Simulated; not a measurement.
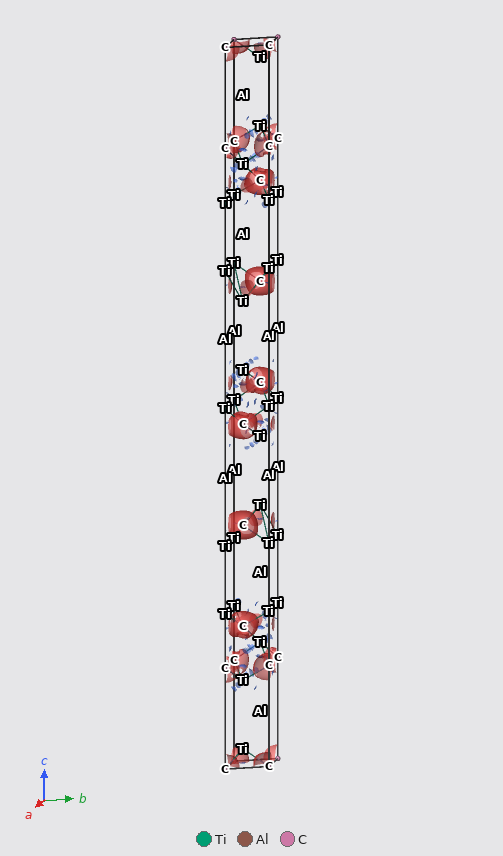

The picture shows: Ti$_{5}$Al$_{2}$C$_{3}$. Density of the crystal less the sum of free-atom densities: red surfaces at +0.06 and blue ones at −0.06 e/Å³, in the conventional cell seen slightly off an axis (the regions close to the nuclei are left out). Cores are masked to 1.0 Å (Ti), 0.8 Å (Al) and 0.6 Å (C).

Space group R-3m. The cell comes from a database of computed structures, not from a measurement.

The calculation used DFT PBE, scalar-relativistic, plane waves, PAW.

Core electrons are frozen (PAW), so the fields are smoothed inside the atomic spheres.

```xyz
30
Lattice="3.0731 0.0000 0.0000 -1.5366 2.6614 0.0000 0.0000 0.0000 48.6188" Properties=species:S:1:pos:R:3 pbc="T T T"
Ti    1.5366    0.8871   40.5155
Ti    0.0000    0.0000   24.3094
Ti    0.0000    1.7743    8.1033
Ti    0.0000    0.0000   38.1565
Ti    1.5366    0.8871    5.7438
Ti    0.0000    1.7743   21.9499
Ti    0.0000    0.0000   33.5543
Ti    1.5366    0.8871    1.1416
Ti    0.0000    1.7743   17.3482
Ti    1.5366    0.8871   31.2707
Ti    0.0000    1.7743   47.4772
Ti    0.0000    0.0000   15.0645
Ti    1.5366    0.8871   26.6689
Ti    0.0000    1.7743   42.8750
Ti    0.0000    0.0000   10.4623
Al    1.5366    0.8871   45.1878
Al    0.0000    0.0000   28.9817
Al    0.0000    1.7743   12.7751
Al    1.5366    0.8871   35.8437
Al    0.0000    0.0000   19.6371
Al    0.0000    1.7743    3.4310
C     0.0000    0.0000   41.8132
C     1.5366    0.8871    9.4009
C     0.0000    1.7743   25.6070
C     1.5366    0.8871   23.0118
C     0.0000    1.7743   39.2179
C     0.0000    0.0000    6.8057
C     1.5366    0.8871   16.2061
C     0.0000    1.7743   32.4127
C     0.0000    0.0000    0.0000
```

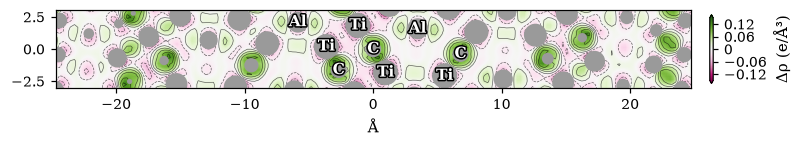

The same field as a map on the (111) plane of the conventional cell, with grey discs over the atomic cores.

**What does the deformation density say about the bonding?**

C–Ti (2.07 Å): Δρ is +0.1 e/Å³ at the midpoint (close to a masked core, so read it with care).
- Ti–Ti (2.89 Å): Δρ is −0.007 e/Å³ at the midpoint.
- Al–Ti (2.90 Å): Δρ is +0.019 e/Å³ at the midpoint.
- Over the whole cell, outside the masked cores, the largest gain, 0.14 e/Å³, lies 0.8 Å from a carbon nucleus and 1.3 Å from a titanium one, and the largest loss lies at the edge of the masked core of Ti.
- In all about 0.20 e an atom is rearranged against the free atoms.
- Bader charges: Ti +1.35 to +1.65, Al −0.71 and C −1.97 to −1.86 e.

**Does the calculation give a gap?**

It is a metal at this level of theory.

Cost: the run behind this (10 atoms in its input) took 44 s of wall time on 2 threads of AMD EPYC 9R45 (Zen 5), with a peak memory of 1.2 GiB. Command: `dft run input.yaml --threads 2 --pin off --max-ram 4096MiB --backend cpu --events-out ev --progress --plain --runs-dir out`. The host was shared, and the program was a development build.
